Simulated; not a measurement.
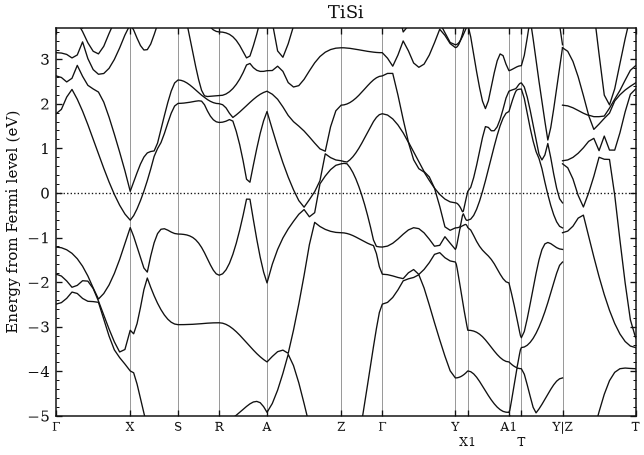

Band structure of TiSi, space group Amm2, 2 atoms in the primitive cell (a = 3.80 Å, b = 2.80 Å, c = 2.80 Å, α = 80.36°, β = 90.00°, γ = 90.00°). Computed with an electronic-structure code: r2SCAN, built-in PAW, no spin polarisation, no spin-orbit coupling, 7×10×10 k mesh, 500 eV cutoff, Fermi-Dirac smearing of 0.05 eV. Energies are counted from the Fermi level.

A metal: bands cross the Fermi level along this path. At Γ the nearest levels lie 1.21 eV below and 1.78 eV above the Fermi level.

The PAW data sets were made with another functional. The cell comes from a database of computed structures, and whether it is the stable form of this composition wasn't checked. Bands are joined in order of energy, so crossings between the computed points show as kinks or gaps. In reduced coordinates of the cell that was run, X is (0, 0.428, −0.428), S is (0, 0, −0.5), R is (−0.5, 0, −0.5), A is (−0.5, 0.428, −0.428), Z is (−0.5, 0, 0), Y is (0, −0.5, −0.5), X1 is (0, −0.428, −0.572), A1 is (−0.5, −0.428, −0.572) and T is (−0.5, −0.5, −0.5).

Cost: the r2SCAN band structure behind this (2 atoms in its input) took 15 s of wall time on 2 threads of Arm Neoverse V1, with a peak memory of 0.44 GiB. The command was `dft run input.yaml --threads 2 --pin off --max-ram 5632MiB --backend cpu --events-out ev --progress --plain --runs-dir out`. The host was shared, and the program was a development build.
